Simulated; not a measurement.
# Two runs on Na2PdC2

System: Na2PdC2 (P-3m1, 5 atoms in the cell).
Method of run A: DFT, PBE, plane waves, PAW, no spin polarisation.

The structure derives from a Materials Project entry. The geometry comes from this level: r2SCAN. Text and figures count atoms from 1; the logs count them from 0 in places.

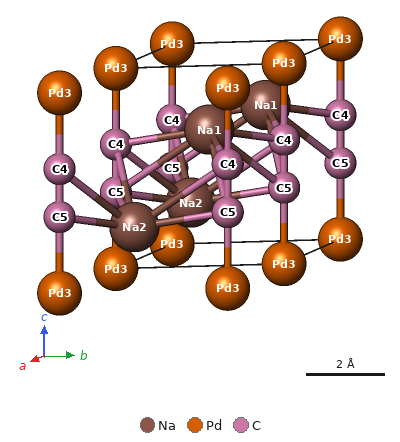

The structure (ball-and-stick view of the cell of the calculation, repeated 2 × 1 × 1, seen slightly off an axis; atoms are numbered from 1 in the order of the input). An atom can appear more than once, as a periodic image.

**Input, run A**
```yaml
crystal:
  lattice:
    - [4.4367360152, 0.0, 0.0]
    - [-2.2183680076, 3.842326099, 0.0]
    - [0.0, 0.0, 5.2525984103]
  atoms:
    - { symbol: Na, position: [0.3333333333, 0.6666666667, 0.7188950977] }
    - { symbol: Na, position: [0.6666666667, 0.3333333333, 0.2811049023] }
    - { symbol: Pd, position: [0.0, 0.0, 0.0] }
    - { symbol: C, position: [0.0, 0.0, 0.6198195833] }
    - { symbol: C, position: [0.0, 0.0, 0.3801804167] }
kpoints:
  mp_grid: { grid: [6, 6, 4] }
hamiltonian:
  xc: pbe
scf:
  occupations: { method: methfessel_paxton, width: 0.001 }
  n_extra_bands: 5
output:
  forces: true
  stress: true
  eigenvalues: true
```

Command:
```bash
dft run input.yaml --threads 4 --pin off --max-ram 4608MiB --backend cpu --events-out ev --progress --plain --runs-dir out
```

Hardware: 4 threads of AMD EPYC (Zen 3), 189 GiB of memory available, shared host.

**Output, shortened to warnings, some set-up lines, iterations and results (run A)**
```
Basis set: ecut = 420 eV, 1763 PW (Γ), exchange–correlation on 60×60×72 points (8 copies of the dense FFT grid, shifted against one another)
Symmetry: 12 space group operations
k-points: 24 of 144
Initial density: superposition of atomic densities (neutral atoms: chi_scale 0, normalization atom), corrected by the library's trained network
[...]
SCF iter   1: F=—  HF=-10447.425181 eV  |F-HF|=—  |Δ(HF+E_count)|=         —  Δρ=4.00e-3  dr2=1.52e-2  ethr=1.77e-3  ⟨swp⟩=6.0  Hψ=2652  notcnv=0
SCF iter   2: F=—  HF=-10447.425698 eV  |F-HF|=—  |Δ(HF+E_count)|=   5.16e-4  S|Δr|=    0.00e0  Δρ=2.23e-3  dr2=5.00e-3  ethr=3.46e-5  ⟨swp⟩=2.1  Hψ=1141  notcnv=0  defer=24
SCF iter   3: F=—  HF=-10447.425208 eV  |F-HF|=—  |Δ(HF+E_count)|=   4.89e-4  S|Δr|=    0.00e0  Δρ=7.91e-4  dr2=3.73e-4  ethr=1.14e-5  ⟨swp⟩=2.0  Hψ=900  notcnv=0  defer=24
SCF iter   4: F=—  HF=-10447.425694 eV  |F-HF|=—  |Δ(HF+E_count)|=   4.85e-4  S|Δr|=    0.00e0  Δρ=1.14e-4  dr2=2.28e-5  ethr=8.47e-7  ⟨swp⟩=2.0  Hψ=936  notcnv=0  defer=24
SCF iter   5: F=—  HF=-10447.425758 eV  |F-HF|=—  |Δ(HF+E_count)|=   6.46e-5  S|Δr|=    0.00e0  Δρ=4.36e-5  dr2=1.70e-6  ethr=5.18e-8  ⟨swp⟩=2.1  Hψ=963  notcnv=0  defer=24
SCF iter   6: F=—  HF=-10447.425759 eV  |F-HF|=—  |Δ(HF+E_count)|=   8.51e-7  S|Δr|=    0.00e0  Δρ=1.55e-5  dr2=1.74e-7  ethr=3.87e-9  ⟨swp⟩=2.0  Hψ=917  notcnv=0  defer=24
SCF iter   7: F=-10447.425759 eV  HF=-10447.425759 eV  |F-HF|=1.67e-8  |Δ(HF+E_count)|=   1.63e-7  S|Δr|=    0.00e0  Δρ=3.57e-6  dr2=1.20e-8  ethr=2.27e-10  ⟨swp⟩=7.9  …
SCF 1 converged in 7 iterations: F = -10447.425759 eV  dr2 = 1.20e-8
SCF converged after 7 iterations
Stability not checked: this state was not tested for a lower state beside it, because cold or Methfessel-Paxton smearing, or corrected tetrahedra, fill the levels in a way that the test cannot read (fill_not_monotonic; see scf.lower_state_search)
Free energy (F): -10447.425759 eV
Harris-Foulkes:  -10447.425759 eV  (|F-HF|=1.67e-8)
Internal energy: -10447.425759 eV  (E = F + TS)
E sigma→0 (E₀):  -10447.425759 eV
Fermi energy:    5.359174 eV
Step filling:    the computed levels leave a gap of 0.8480 eV = 848.0 smearing widths at the electron count; against every level under it full and every level over it empty, smearing changes F+E_penalty+E_count by +0.00e0 meV and its σ→0 estimate by +0.00e0 meV
--- Per-component energies (eV) ---
  E_band       = -791.937614
  E_kinetic    = 932.782281
  E_local      = -5942.088074  (includes V_loc(G=0)·N_el)
  E_nonlocal   = 502.397359
  E_hartree    = 2283.766879
  E_xc         = -342.306622
  E_vxc        = -429.958649  (∫ρ·V_xc dr)
  E_paw        = -4474.784463  (= ΣΔE_a)
  E_vpaw       = -422.601983  (= ΣTr[D̂ρ^β])
  E_aug_tail   = 0.000146  (compensation charges beyond the density's cutoff)
  E_ewald      = -3407.193266
  E_smearing   = -0.000000  (= −TS)
  E_closure    = -0.000000  (closes the sum)
  Σ components = -10447.425759   (vs F -10447.425759, Δ=0.00e0)
--- Forces (eV/Å), atoms counted from 1 ---
  atom   1  Na     0.00000000     0.00000000    -0.00389695
  atom   2  Na     0.00000000    -0.00000000     0.00389695
  atom   3  Pd     0.00000000    -0.00000000     0.00000000
  atom   4  C      0.00000000     0.00000000     0.47043971
  atom   5  C     -0.00000000    -0.00000000    -0.47043971
  max |Σ_I F_I| component: 1.01e-18 eV/Å
--- Stress (GPa, compression-positive) ---
        1.189234      -0.000000       0.000000
       -0.000000       1.189234       0.000000
        0.000000       0.000000       2.398840
  P = ⅓ Tr σ = 1.5924 GPa (15.924 kbar)
```

The input of run B differs as follows (lines with − go, lines with + come):
```diff
-  occupations: { method: methfessel_paxton, width: 0.001 }
+  occupations: { method: fermi_dirac, width: 0.05 }
```

How does run B compare with run A?

The energy doesn't change within 0.01 meV per atom. The number of SCF iterations is the same.

**Output, shortened to warnings, some set-up lines, iterations and results (run B)**
```
Basis set: ecut = 420 eV, 1763 PW (Γ), exchange–correlation on 60×60×72 points (8 copies of the dense FFT grid, shifted against one another)
Symmetry: 12 space group operations
k-points: 24 of 144
Initial density: superposition of atomic densities (neutral atoms: chi_scale 0, normalization atom), corrected by the library's trained network
[...]
SCF iter   1: F=—  HF=-10447.425288 eV  |F-HF|=—  |Δ(HF+E_count)|=         —  Δρ=3.99e-3  dr2=1.51e-2  ethr=1.77e-3  ⟨swp⟩=5.7  Hψ=2639  notcnv=0
SCF iter   2: F=—  HF=-10447.425685 eV  |F-HF|=—  |Δ(HF+E_count)|=   3.97e-4  Δρ=2.22e-3  dr2=4.91e-3  ethr=3.44e-5  ⟨swp⟩=2.0  Hψ=1133  notcnv=0  defer=10
SCF iter   3: F=—  HF=-10447.425212 eV  |F-HF|=—  |Δ(HF+E_count)|=   4.74e-4  Δρ=7.89e-4  dr2=3.72e-4  ethr=1.12e-5  ⟨swp⟩=2.0  Hψ=810  notcnv=0  defer=10
SCF iter   4: F=—  HF=-10447.425696 eV  |F-HF|=—  |Δ(HF+E_count)|=   4.85e-4  Δρ=1.14e-4  dr2=2.32e-5  ethr=8.45e-7  ⟨swp⟩=2.0  Hψ=830  notcnv=0  defer=10
SCF iter   5: F=—  HF=-10447.425760 eV  |F-HF|=—  |Δ(HF+E_count)|=   6.40e-5  Δρ=4.29e-5  dr2=1.53e-6  ethr=5.27e-8  ⟨swp⟩=2.0  Hψ=868  notcnv=0  defer=10
SCF iter   6: F=—  HF=-10447.425761 eV  |F-HF|=—  |Δ(HF+E_count)|=   7.98e-7  Δρ=1.53e-5  dr2=1.84e-7  ethr=3.49e-9  ⟨swp⟩=2.0  Hψ=859  notcnv=0  defer=10
SCF iter   7: F=-10447.425761 eV  HF=-10447.425761 eV  |F-HF|=1.31e-8  |Δ(HF+E_count)|=   1.52e-7  Δρ=3.53e-6  dr2=1.19e-8  ethr=2.27e-10  ⟨swp⟩=7.9  Hψ=2531  notcnv=0
SCF 1 converged in 7 iterations: F = -10447.425761 eV  dr2 = 1.19e-8
SCF converged after 7 iterations
Free energy (F): -10447.425761 eV
Harris-Foulkes:  -10447.425761 eV  (|F-HF|=1.31e-8)
Internal energy: -10447.425742 eV  (E = F + TS)
E sigma→0 (E₀):  -10447.425751 eV
Entropy (-TS):   -0.000019 eV (-0.004 meV/atom)
Fermi energy:    5.399597 eV
--- Per-component energies (eV) ---
  E_band       = -791.937995
  E_kinetic    = 932.782153
  E_local      = -5942.086951  (includes V_loc(G=0)·N_el)
  E_nonlocal   = 502.397271
  E_hartree    = 2283.765868
  E_xc         = -342.306606
  E_vxc        = -429.958628  (∫ρ·V_xc dr)
  E_paw        = -4474.784357  (= ΣΔE_a)
  E_vpaw       = -422.601872  (= ΣTr[D̂ρ^β])
  E_aug_tail   = 0.000146  (compensation charges beyond the density's cutoff)
  E_ewald      = -3407.193266
  E_smearing   = -0.000019  (= −TS)
  E_closure    = 0.000000  (closes the sum)
  Σ components = -10447.425761   (vs F -10447.425761, Δ=0.00e0)
--- Forces (eV/Å), atoms counted from 1 ---
  atom   1  Na     0.00000000     0.00000000    -0.00389437
  atom   2  Na     0.00000000    -0.00000000     0.00389437
  atom   3  Pd     0.00000000    -0.00000000     0.00000000
  atom   4  C      0.00000000     0.00000000     0.47048050
  atom   5  C     -0.00000000    -0.00000000    -0.47048050
  max |Σ_I F_I| component: 1.58e-30 eV/Å
--- Stress (GPa, compression-positive) ---
        1.189225      -0.000000       0.000000
       -0.000000       1.189225       0.000000
        0.000000       0.000000       2.398647
  P = ⅓ Tr σ = 1.5924 GPa (15.924 kbar)
```

**The two runs side by side**

| quantity | run A | run B |
| --- | --- | --- |
| outcome | converged | converged |
| free energy per atom (eV) | −2089.4852 | −2089.4852 |
| gap on the mesh (eV) | 0.85 | 0.85 |
| pressure (GPa) | 1.59 | 1.59 |
| largest force (eV/Å) | 0.470 | 0.470 |
| SCF iterations | 7 | 7 |
| irreducible k-points | 24 | 24 |
| plane waves at Γ | 1763 | 1763 |
| wall time (shared host) | 1.9 s | 1.7 s |
